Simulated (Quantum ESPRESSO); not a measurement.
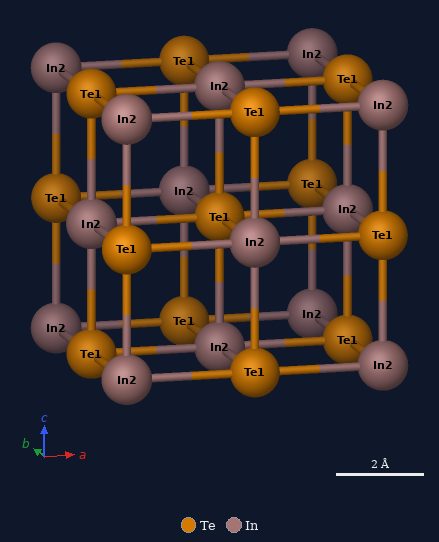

Fig. 1: The structure as given in the input (ball-and-stick view of the cell 4 times as large as that of the calculation, set on its symmetry axes, seen slightly off an axis; atoms are numbered from 1 in the order of the input). Near neighbours in the crystal (not all of them lie inside the picture): Te has 6 In at 3.08 Å; In has 6 Te at 3.08 Å.

## Band-structure run, with input and output: InTe

The run: band-structure run of InTe (Fm-3m, 2 atoms in the cell). Method and program: Kohn-Sham DFT of a periodic cell, r2SCAN, SG15 PBE 1.2, no spin polarisation (Quantum ESPRESSO 7.5).

The structure derives from an entry of the Crystallography Open Database.

Output:
```
This program is part of the open-source Quantum ESPRESSO suite
     for quantum simulation of materials; please cite
         "P. Giannozzi et al., J. Phys.:Condens. Matter 21 395502 (2009);
         "P. Giannozzi et al., J. Phys.:Condens. Matter 29 465901 (2017);
         "P. Giannozzi et al., J. Chem. Phys. 152 154105 (2020);
          URL
     in publications or presentations arising from this work. More details at

     IMPORTANT: XC functional enforced from input :
     Exchange-correlation= R2SCAN
                           (   0   0   0   0   0 497 498)
     Any further DFT definition will be discarded
     Please, verify this is what you really want

     K-points division:     npool     =       2
     Subspace diagonalization in iterative solution of the eigenvalue problem:
     a serial algorithm will be used

     G-vector sticks info
     --------------------
     sticks:   dense  smooth     PW     G-vecs:    dense   smooth      PW
     Sum        1285    1285    379                30923    30923    5029

     Using Slab Decomposition

     bravais-lattice index     =            0
     lattice parameter (alat)  =       8.2312  a.u.
     unit-cell volume          =     394.3472 (a.u.)^3
     number of atoms/cell      =            2
     number of atomic types    =            2
     number of electrons       =        29.00
     number of Kohn-Sham states=           22
     kinetic-energy cutoff     =      70.0000  Ry
     charge density cutoff     =     280.0000  Ry
     scf convergence threshold =      1.0E-08
     mixing beta               =       0.5000
     number of iterations used =            8  plain     mixing
     Exchange-correlation= R2SCAN
                           (   0   0   0   0   0 497 498)

     celldm(1)=   8.231227  celldm(2)=   0.000000  celldm(3)=   0.000000
     celldm(4)=   0.000000  celldm(5)=   0.000000  celldm(6)=   0.000000

     crystal axes: (cart. coord. in units of alat)
               a(1) = (   0.000000   0.707107   0.707107 )
               a(2) = (   0.707107   0.000000   0.707107 )
               a(3) = (   0.707107   0.707107   0.000000 )

     reciprocal axes: (cart. coord. in units 2 pi/alat)
               b(1) = ( -0.707107  0.707107  0.707107 )
               b(2) = (  0.707107 -0.707107  0.707107 )
               b(3) = (  0.707107  0.707107 -0.707107 )

     PseudoPot. # 1 for Te read from file:
     Te_ONCV_PBE-1.2.upf
     Pseudo is Norm-conserving, Zval = 16.0
     Generated using ONCVPSP code by D. R. Hamann
     Using radial grid of  602 points,  6 beta functions with:
                l(1) =   0
                l(2) =   0
                l(3) =   1
                l(4) =   1
                l(5) =   2
                l(6) =   2

     PseudoPot. # 2 for In read from file:
     In_ONCV_PBE-1.2.upf
     Pseudo is Norm-conserving, Zval = 13.0
     Generated using ONCVPSP code by D. R. Hamann
     Using radial grid of  602 points,  6 beta functions with:
                l(1) =   0
                l(2) =   0
                l(3) =   1
                l(4) =   1
                l(5) =   2
                l(6) =   2

     atomic species   valence    mass     pseudopotential
     Te               16.00   127.60000     Te( 1.00)
     In               13.00   114.81800     In( 1.00)

     No symmetry found

   Cartesian axes

     site n.     atom                  positions (alat units)
         1        Te     tau(   1) = (   0.7071068   0.7071068   0.7071068  )
         2        In     tau(   2) = (   0.0000000   0.0000000   0.0000000  )

     number of k points=   112  Fermi-Dirac smearing, width (Ry)=  0.0037

     Number of k-points >= 100: set verbosity='high' to print them.

     Dense  grid:    30923 G-vectors     FFT dimensions: (  45,  45,  45)

     WARNING: libxc functional with ID  497 depends
      on external parameters: check the user_guide of
      QE if you need to modify them or to check their
      default values.

     WARNING: libxc functional with ID  498 depends
      on external parameters: check the user_guide of
      QE if you need to modify them or to check their
      default values.

     Initial potential from superposition of free atoms

     starting charge      28.8566, renormalised to      29.0000
     Starting wfcs are random

     Self-consistent Calculation

     iteration #  1     ecut=    70.00 Ry     beta= 0.50
     Davidson diagonalization with overlap
     ethr =  1.00E-02,  avg # of iterations =  8.8

     total energy              =    -277.55223024 Ry
     estimated scf accuracy    <      62.99721286 Ry

     iteration #  2     ecut=    70.00 Ry     beta= 0.50
     Davidson diagonalization with overlap
     ethr =  1.00E-02,  avg # of iterations =  1.0

     total energy              =    -277.76089634 Ry
     estimated scf accuracy    <      18.82490944 Ry

     iteration #  3     ecut=    70.00 Ry     beta= 0.50
     Davidson diagonalization with overlap
     ethr =  1.00E-02,  avg # of iterations =  1.0

     total energy              =    -277.77017157 Ry
     estimated scf accuracy    <       0.12342490 Ry

     iteration #  4     ecut=    70.00 Ry     beta= 0.50
     Davidson diagonalization with overlap
     ethr =  4.26E-04,  avg # of iterations =  1.7

     total energy              =    -277.77095937 Ry
     estimated scf accuracy    <       0.00113337 Ry

     iteration #  5     ecut=    70.00 Ry     beta= 0.50
     Davidson diagonalization with overlap
     ethr =  3.91E-06,  avg # of iterations =  8.4

     total energy              =    -277.77115792 Ry
     estimated scf accuracy    <       0.00004558 Ry

     iteration #  6     ecut=    70.00 Ry     beta= 0.50
     Davidson diagonalization with overlap
     ethr =  1.57E-07,  avg # of iterations =  1.4

     total energy              =    -277.77115950 Ry
     estimated scf accuracy    <       0.00000553 Ry

     iteration #  7     ecut=    70.00 Ry     beta= 0.50
     Davidson diagonalization with overlap
     ethr =  1.91E-08,  avg # of iterations =  1.2

     total energy              =    -277.77115981 Ry
     estimated scf accuracy    <       0.00000226 Ry

     iteration #  8     ecut=    70.00 Ry     beta= 0.50
     Davidson diagonalization with overlap
     ethr =  7.78E-09,  avg # of iterations =  1.0

     total energy              =    -277.77115984 Ry
     estimated scf accuracy    <       0.00000003 Ry

     iteration #  9     ecut=    70.00 Ry     beta= 0.50
     Davidson diagonalization with overlap
     ethr =  8.77E-11,  avg # of iterations =  4.0

     End of self-consistent calculation

     Number of k-points >= 100: set verbosity='high' to print the bands.

     the Fermi energy is    10.5224 ev

!    total energy              =    -277.77115984 Ry
     estimated scf accuracy    <          3.4E-09 Ry
     smearing contrib. (-TS)   =      -0.00129109 Ry
     internal energy E=F+TS    =    -277.76986875 Ry

     The total energy is F=E-TS. E is the sum of the following terms:
     one-electron contribution =    -105.32013324 Ry
     hartree contribution      =      64.80072401 Ry
     xc contribution           =     -30.91470701 Ry
     ewald contribution        =    -206.33575251 Ry

     convergence has been achieved in   9 iterations

     Forces acting on atoms (cartesian axes, Ry/au):

     atom    1 type  1   force =    -0.00000002   -0.00000153    0.00000387
     atom    2 type  2   force =     0.00000002    0.00000153   -0.00000387

     Total force =     0.000006     Total SCF correction =     0.000011
     SCF correction compared to forces is large: reduce conv_thr to get better values

     Computing stress (Cartesian axis) and pressure

          total   stress  (Ry/bohr**3)                   (kbar)     P=        5.38
   0.00003656  -0.00000000   0.00000000            5.38       -0.00        0.00
  -0.00000000   0.00003656   0.00000000           -0.00        5.38        0.00
   0.00000000   0.00000000   0.00003656            0.00        0.00        5.38

=------------------------------------------------------------------------------=
   JOB DONE.
=------------------------------------------------------------------------------=
```

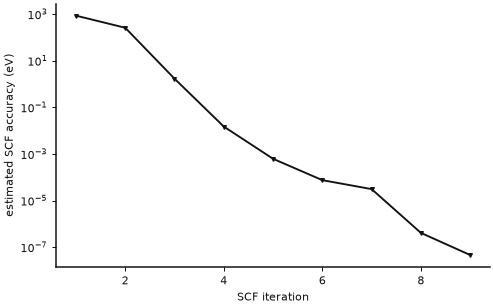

Fig. 2: Convergence of the self-consistent field: estimated SCF accuracy against the iteration. The field takes 9 iterations in all.

This output came from the following input.

Input file:
```
&CONTROL
  calculation = 'scf'
  prefix = 'pwscf'
  outdir = './tmp'
  pseudo_dir = './pseudo'
  tprnfor = .true.
  tstress = .true.
  disk_io = 'low'
/
&SYSTEM
  ibrav = 0
  A = 4.35577777
  nat = 2
  ntyp = 2
  ecutwfc = 70
  nbnd = 22
  input_dft = 'r2scan'
  occupations = 'smearing'
  smearing = 'fd'
  degauss = 0.00367493
  nosym = .true.
/
&ELECTRONS
  conv_thr = 1d-08
  electron_maxstep = 120
  mixing_beta = 0.5
/
ATOMIC_SPECIES
Te   127.6000 Te_ONCV_PBE-1.2.upf
In   114.8180 In_ONCV_PBE-1.2.upf
CELL_PARAMETERS alat
   0.0000000000    0.7071067815    0.7071067815
   0.7071067815    0.0000000000    0.7071067815
   0.7071067815    0.7071067815    0.0000000000
ATOMIC_POSITIONS alat
Te     0.7071067815    0.7071067815    0.7071067815
In     0.0000000000    0.0000000000    0.0000000000
K_POINTS automatic
6 6 6 0 0 0
```

File bands.in:
```
&CONTROL
  calculation = 'bands'
  prefix = 'pwscf'
  outdir = './tmp'
  pseudo_dir = './pseudo'
  disk_io = 'low'
  verbosity = 'high'
/
&SYSTEM
  ibrav = 0
  A = 4.35577777
  nat = 2
  ntyp = 2
  ecutwfc = 70
  nbnd = 22
  input_dft = 'r2scan'
  occupations = 'smearing'
  smearing = 'fd'
  degauss = 0.00367493
  nosym = .true.
/
&ELECTRONS
  conv_thr = 1d-08
  electron_maxstep = 120
  mixing_beta = 0.5
  diago_full_acc = .true.
  startingwfc = 'random'
/
ATOMIC_SPECIES
Te   127.6000 Te_ONCV_PBE-1.2.upf
In   114.8180 In_ONCV_PBE-1.2.upf
CELL_PARAMETERS alat
   0.0000000000    0.7071067815    0.7071067815
   0.7071067815    0.0000000000    0.7071067815
   0.7071067815    0.7071067815    0.0000000000
ATOMIC_POSITIONS alat
Te     0.7071067815    0.7071067815    0.7071067815
In     0.0000000000    0.0000000000    0.0000000000
K_POINTS crystal
60
 0.0000000000  0.0000000000  0.0000000000 1
 0.0625000000  0.0000000000  0.0625000000 1
 0.1250000000  0.0000000000  0.1250000000 1
 0.1875000000  0.0000000000  0.1875000000 1
 0.2500000000  0.0000000000  0.2500000000 1
 0.3125000000  0.0000000000  0.3125000000 1
 0.3750000000  0.0000000000  0.3750000000 1
 0.4375000000  0.0000000000  0.4375000000 1
 0.5000000000  0.0000000000  0.5000000000 1
 0.5000000000  0.0625000000  0.5625000000 1
 0.5000000000  0.1250000000  0.6250000000 1
 0.5000000000  0.1875000000  0.6875000000 1
 0.5000000000  0.2500000000  0.7500000000 1
 0.4375000000  0.3125000000  0.7500000000 1
 0.3750000000  0.3750000000  0.7500000000 1
 0.3375000000  0.3375000000  0.6750000000 1
 0.3000000000  0.3000000000  0.6000000000 1
 0.2625000000  0.2625000000  0.5250000000 1
 0.2250000000  0.2250000000  0.4500000000 1
 0.1875000000  0.1875000000  0.3750000000 1
 0.1500000000  0.1500000000  0.3000000000 1
 0.1125000000  0.1125000000  0.2250000000 1
 0.0750000000  0.0750000000  0.1500000000 1
 0.0375000000  0.0375000000  0.0750000000 1
 0.0000000000  0.0000000000  0.0000000000 1
 0.0625000000  0.0625000000  0.0625000000 1
 0.1250000000  0.1250000000  0.1250000000 1
 0.1875000000  0.1875000000  0.1875000000 1
 0.2500000000  0.2500000000  0.2500000000 1
 0.3125000000  0.3125000000  0.3125000000 1
 0.3750000000  0.3750000000  0.3750000000 1
 0.4375000000  0.4375000000  0.4375000000 1
 0.5000000000  0.5000000000  0.5000000000 1
 0.5250000000  0.4500000000  0.5250000000 1
 0.5500000000  0.4000000000  0.5500000000 1
 0.5750000000  0.3500000000  0.5750000000 1
 0.6000000000  0.3000000000  0.6000000000 1
 0.6250000000  0.2500000000  0.6250000000 1
 0.5833333333  0.2500000000  0.6666666667 1
 0.5416666667  0.2500000000  0.7083333333 1
 0.5000000000  0.2500000000  0.7500000000 1
 0.5000000000  0.2857142857  0.7142857143 1
 0.5000000000  0.3214285714  0.6785714286 1
 0.5000000000  0.3571428571  0.6428571429 1
 0.5000000000  0.3928571429  0.6071428571 1
 0.5000000000  0.4285714286  0.5714285714 1
 0.5000000000  0.4642857143  0.5357142857 1
 0.5000000000  0.5000000000  0.5000000000 1
 0.4821428571  0.4821428571  0.5357142857 1
 0.4642857143  0.4642857143  0.5714285714 1
 0.4464285714  0.4464285714  0.6071428571 1
 0.4285714286  0.4285714286  0.6428571429 1
 0.4107142857  0.4107142857  0.6785714286 1
 0.3928571429  0.3928571429  0.7142857143 1
 0.3750000000  0.3750000000  0.7500000000 1
 0.6250000000  0.2500000000  0.6250000000 1
 0.5937500000  0.1875000000  0.5937500000 1
 0.5625000000  0.1250000000  0.5625000000 1
 0.5312500000  0.0625000000  0.5312500000 1
 0.5000000000  0.0000000000  0.5000000000 1
```

Run as:
```bash
OMP_NUM_THREADS=1 mpirun -n 2 pw.x -nk 2 -in pw.in > pw.out
OMP_NUM_THREADS=1 mpirun -n 2 pw.x -nk 2 -in bands.in > bands.out
```

Key numbers:

```tsv
quantity	value
outcome	converged
space group (tolerance 0.01 Å)	Fm-3m (225)
electrons treated	29
free energy	−3779.2692 eV
Fermi energy of the self-consistent step	10.522 eV
gap on the k-point mesh	none (metallic)
pressure	0.54 GPa
largest force (length of the vector)	under 0.001 eV/Å
hardware	2 threads of Arm Neoverse V1, 24 GiB of memory available, shared host
wall time	7.5 min (CPU time 15 min)
peak memory	0.32 GiB
```

Remarks:

Further notes kept with the run: potentials made for another functional; eigenvalues not converged. Notes on the run: SCF correction compared to forces is large. Points of doubt noted for this run: coarse mesh; potentials made for another functional.
